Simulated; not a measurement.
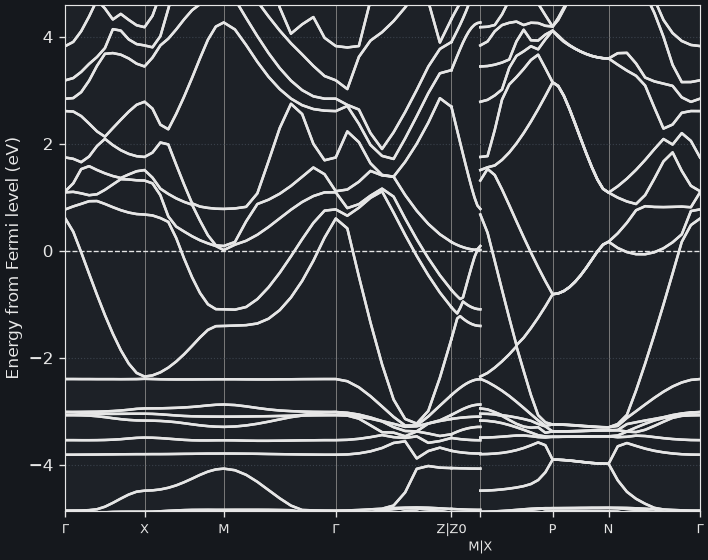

Band structure of Na2Au, space group I4/mcm, 6 atoms in the cell. Computed with an electronic-structure code: DFT PBE, spin-orbit coupling, plane waves, PAW, 8×8×8 k mesh, 420 eV cutoff. Energies are counted from the Fermi level.

A metal: bands cross the Fermi level along this path. At Γ the nearest levels lie 2.40 eV below and 0.60 eV above the Fermi level.

Cost: a run of the PBE single point with spin-orbit coupling behind this took 1.8 min of wall time on one thread of AMD EPYC 9R45 (Zen 5). Shared host; development build.
